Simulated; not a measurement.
# As (P-1): further runs, part 2 of 2

## 4. Single point, HSE06 form with a typed share of exact exchange (all atoms moved at random, sigma 0.1 Å a component)

The input, input:

```
crystal:
  lattice:
    - [-2.70368174, 0.0, -2.70368174]
    - [0.0, -2.70368174, -2.70368174]
    - [-2.70368174, -2.70368174, 0.0]
  atoms:
    - { symbol: As, position: [0.27635154, 0.22713992, 0.25689971] }
    - { symbol: As, position: [0.72364846, 0.77286008, 0.74310029] }
hamiltonian:
  xc: { exchange: pbe, correlation: pbe, exx: { coeff: 0.25, omega: 0.4 } }
  pseudopotentials: { kind: paw }
kpoints:
  mp_grid: { grid: [5, 5, 5] }
scf:
  occupations: { method: fermi_dirac, width: 0.05 }
output:
  forces: true
  stress: true
  eigenvalues: true
  write_density: true
  write_potential: true
  elf: true
  volumetric_format: npy
```

Potentials or basis: built-in PAW.

Output:

```text
Warning: output.stress: scf.convergence.dr2_threshold = 1e-7 eV (the SCF's general default) is looser than the 2e-10 eV advised for a printed stress (1e-10 eV for each atom of the cell: 2). What an SCF threshold leaves in a stress goes as its square root, and in the free energy as the threshold itself, and one threshold admits the most on a small cell: of the crystals measured, under no hybrid functional and no lock of the moments, on runs that ended without the residual-converged pass, on stresses that held no estimate of that error, the worst erred by over 100 MPa in a component at 1e-7 eV an atom and by under 5 at 1e-10. Set scf.convergence.dr2_threshold to 2e-10 eV or tighter. The threshold is an SCF's pass mark: one that does not reach it within its budget of iterations ends unconverged, or closes short of it on a stop that the run arms, and scf.convergence.dr2_threshold's page says what that costs each kind of run
Warning: output.stress: scf.exx.energy_threshold = 1e-6 eV is looser than the 2e-8 eV advised for a stress under a hybrid functional (1e-8 eV for each atom of the cell: 2). Every SCF of the exchange loop can meet its threshold on dr2 while the loop round them stops early: no threshold on dr2 bounds what that leaves in the stress. Set scf.exx.energy_threshold to 2e-8 eV or tighter. The threshold is the loop's pass mark: a loop that does not reach it within its budget of cycles ends unconverged, and scf.exx.energy_threshold's page has the law
[... 108 lines left out ...]
        0.240307      -0.095875       2.871770
  P = ⅓ Tr σ = 1.9389 GPa (19.389 kbar)
--- Band table (eV; the first three rows and the last of 63) ---
  k-point 0: bands = ["-27.8544", "-27.8394", "-27.7943", "-27.7940", "-27.7793", "-27.7330", "-27.7298", "-27.7232", "-27.6942", "-27.6894", "-4.7358", "6.5769", "9.3940", "9.6623", "9.7121", "15.6070", "15.6789", "16.3225", "17.9173"]
  k-point 1: bands = ["-27.8418", "-27.8271", "-27.7885", "-27.7869", "-27.7741", "-27.7377", "-27.7361", "-27.7285", "-27.7070", "-27.7019", "-4.1277", "4.0577", "9.5854", "9.7004", "10.7401", "14.0892", "14.3434", "14.7503", "18.1573"]
  k-point 2: bands = ["-27.8123", "-27.7978", "-27.7744", "-27.7686", "-27.7656", "-27.7520", "-27.7466", "-27.7438", "-27.7369", "-27.7291", "-2.3393", "0.5407", "9.8499", "10.0448", "11.4672", "12.0284", "12.4760", "12.9188", "21.0225"]
  k-point 62: bands = ["-27.8185", "-27.7956", "-27.7759", "-27.7749", "-27.7642", "-27.7469", "-27.7439", "-27.7416", "-27.7407", "-27.7237", "-1.3639", "0.1446", "6.5322", "8.9270", "9.6957", "13.4733", "14.3776", "16.9549", "20.2067"]
```

v_z.tsv:

```text
# z_ang	v_es[eV]	v_tot[eV]
# format = dft-planar-average/11
# xc	{"exchange":"pbe","correlation":"pbe","exx":{"coeff":0.25,"omega":0.4}}
# density_cutoff_ev	1680
# datasets	As=:simpson_from_first_knot:soft:fock:shift=0
# lattice	-2.703681740	0.000000000	-2.703681740
# lattice	0.000000000	-2.703681740	-2.703681740
# lattice	-2.703681740	-2.703681740	0.000000000
# sites	2
# site	33	-1.441741667	-1.308689109	-1.361280667
# site	33	-3.965621813	-4.098674371	-4.046082813
0.000000	8.277319e0	-4.638356e-1
0.141614	8.348441e0	-4.028735e-1
0.283228	8.537140e0	-2.581349e-1
0.424843	8.834377e0	-4.051693e-2
0.566457	9.254409e0	2.927379e-1
0.708071	9.700518e0	6.665656e-1
0.849685	1.002165e1	9.362743e-1
0.991299	1.010867e1	9.930689e-1
1.132914	9.921610e0	7.972047e-1
1.274528	9.500583e0	3.913086e-1
1.416142	8.957211e0	-1.130774e-1
1.557756	8.405645e0	-6.091669e-1
1.699370	7.901374e0	-1.064626e0
1.840985	7.569634e0	-1.374122e0
1.982599	7.569634e0	-1.374122e0
2.124213	7.901374e0	-1.064626e0
2.265827	8.405645e0	-6.091669e-1
2.407441	8.957211e0	-1.130774e-1
2.549056	9.500583e0	3.913086e-1
2.690670	9.921610e0	7.972047e-1
2.832284	1.010867e1	9.930689e-1
2.973898	1.002165e1	9.362743e-1
3.115512	9.700518e0	6.665656e-1
3.257127	9.254409e0	2.927379e-1
3.398741	8.834377e0	-4.051693e-2
3.540355	8.537140e0	-2.581349e-1
3.681969	8.348441e0	-4.028735e-1
```

Wall time 28 s (1 × NVIDIA H100 80GB HBM3 with 2 threads of AMD EPYC 7R13 (Zen 3), shared host); peak memory 1.8 GiB.

Results:

```
Free energy            : -9714.2817 eV
Pressure               : 1.9 GPa
Largest force          : 0.866 eV/Å
Band gap on the k mesh : 0.18 eV, indirect (least direct gap 0.36 eV)
```

Forces on the atoms (eV/Å):
```
As  -0.664  0.547 -0.101
As   0.664 -0.547  0.101
```

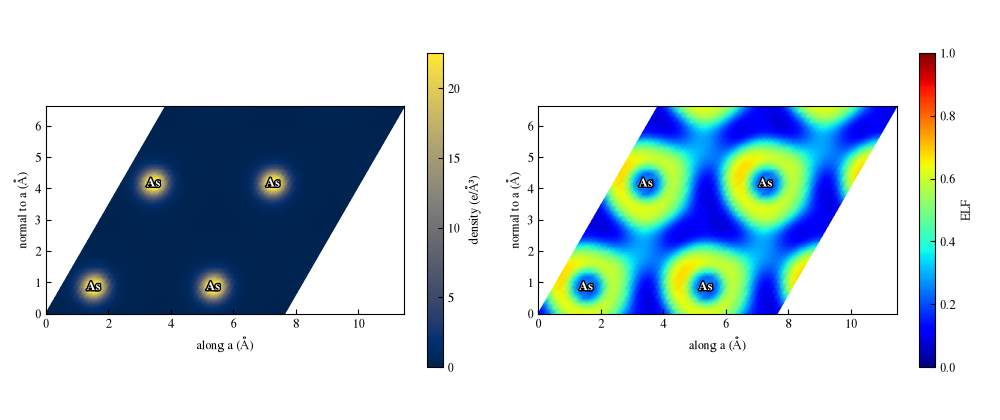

Density (left) and ELF (right) in the ac plane at y = 0.227 (fractional), which holds As. Only atoms in the plane are labelled; the density scale stops at 22.55 e/Å³. Both are smooth PAW fields of the valence electrons: close to the nuclei they are not physical.

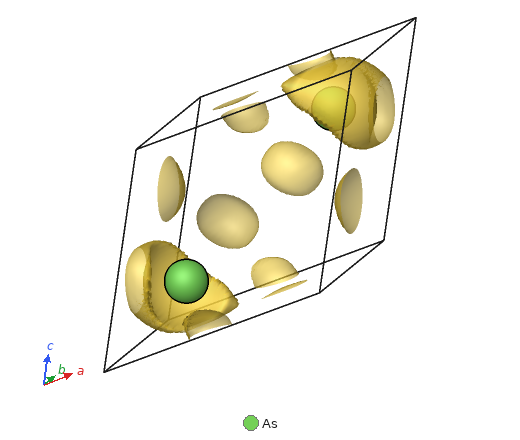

Surface of ELF = 0.64, just under the lower of the main maxima, in one cell; it is cut at the cell's faces.

ELF peaks at 0.75 on the As–As line, 1.3 Å from As; 0.70 beside As, off the lines to its neighbours, 0.9 Å from As; 0.67 in the shell around As, 0.9 Å from As.

Caveat: odd divisions of the mesh miss points on the zone boundary, where band edges often lie, so the gap on the mesh can be too wide; the thresholds are loose for stress. A k mesh can miss the band edges.

## 5. Single point, HSE06 form with a typed share of exact exchange (all atoms moved at random, sigma 0.1 Å a component)

Edit input of step 4 so:

```diff
@@ -9,3 +9,3 @@
 hamiltonian:
-  xc: { exchange: pbe, correlation: pbe, exx: { coeff: 0.25, omega: 0.4 } }
+  xc: { exchange: pbe, correlation: pbe, exx: { coeff: 0.25, omega: 0.6 } }
   pseudopotentials: { kind: paw }
@@ -19,5 +19 @@
   eigenvalues: true
-  write_density: true
-  write_potential: true
-  elf: true
-  volumetric_format: npy
```

Run time: 18 s. Hardware: 1 × NVIDIA H100 80GB HBM3 with 2 threads of AMD EPYC 7R13 (Zen 3), shared host; peak memory 1.7 GiB.

Results (log left out):

- Free energy: -9714.1917 eV
- Pressure: 2.7 GPa
- Largest force: 0.794 eV/Å
- Band gap on the k mesh: 0.18 eV, indirect (least direct gap 0.34 eV)

Forces in eV/Å, atoms in the order of the input:
```
As  -0.612  0.497 -0.096
As   0.612 -0.497  0.096
```

Stress tensor (GPa, compression positive):
```
 2.71 -1.51  0.23
-1.51  1.94 -0.11
 0.23 -0.11  3.56
```

Levels at points of the mesh, in eV from the valence-band top:
| k point | band 13 | band 14 | band 15 | band 16 | band 17 | band 18 |
| --- | --- | --- | --- | --- | --- | --- |
| (0.00, 0.00, 0.00) | -2.09 | -1.83 | -1.78 | 3.92 | 3.98 | 4.60 |

Caveat: odd divisions of the mesh miss points on the zone boundary, where band edges often lie, so the gap on the mesh can be too wide; the thresholds are loose for stress. A k mesh can miss the band edges.

## 6. Summary

```csv
screening (1/Å),gap on the mesh (eV),pressure (GPa),largest force (eV/Å)
0.2,0.20,1.1,0.98
0.3,0.18,1.5,0.92
0.4,0.18,1.9,0.87
0.6,0.18,2.7,0.79
```

Alike in all rows: task single point; level HSE06 form with a typed share of exact exchange; potentials or basis built-in PAW; no spin polarisation; cell all atoms moved at random, sigma 0.1 Å a component; k mesh 5 × 5 × 5; cutoff (eV) 420; smearing fermi-dirac 0.05 eV.

Caveats: odd divisions of the mesh miss points on the zone boundary, where band edges often lie, so the gap on the mesh can be too wide; the thresholds are loose for stress.

Total energies depend on the potentials used, so only differences within one code and one set of settings carry meaning.
